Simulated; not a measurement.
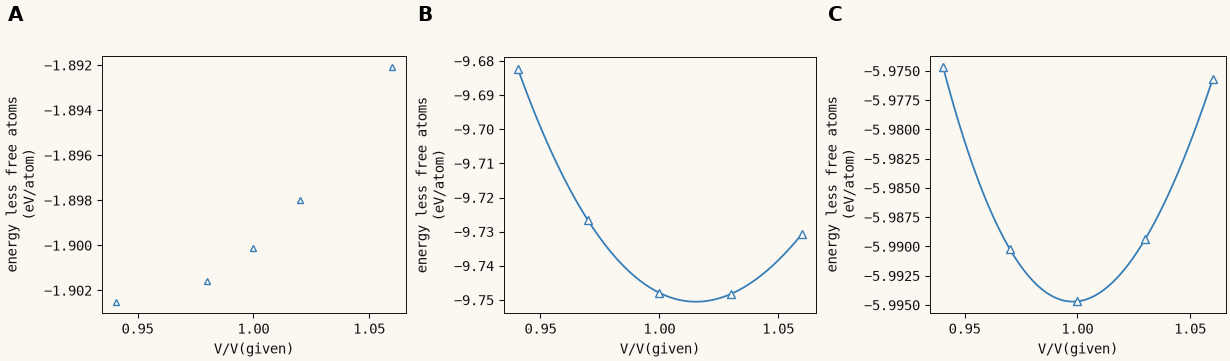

Each panel shows the energy less free atoms against V/V(given) for one of these solids: Li, P6_3/mmc (No. 194), 21.3 Å³/atom; ScAs, Fm-3m (No. 225), 20.6 Å³/atom; Ta, Im-3m (No. 229), 18.0 Å³/atom.

Calculation: periodic Kohn-Sham DFT of a crystal at fixed atoms, scaled to the stated factor times the given cell; pressure positive in compression, energy less spherical unpolarised free atoms. Level: PBE.

> Match the panels to the solids.

A is Li (energy less free atoms from −1.9025 eV/atom to −1.8921 eV/atom); B is Ta (energy less free atoms from −9.7483 eV/atom to −9.6823 eV/atom, V0 18.29 Å³/atom, B0 193 GPa); C is ScAs (energy less free atoms from −5.9947 eV/atom to −5.9747 eV/atom, V0 20.61 Å³/atom, B0 84.8 GPa).

For Li, limits of the calculation: the atomic fractions, and in a volume scan the shape, are frozen while scaling, which makes layered, chain and framework solids too stiff.

For Ta, limits of the calculation: no spin-orbit coupling on heavy atoms.

Run times: 15 timed runs behind this needed 2.3 to 27 s of wall time each (median 11 s), on one thread of Intel Xeon Platinum 8375C (Ice Lake), where recorded. Some hosts were shared, so the times are rough. The program was a development build.
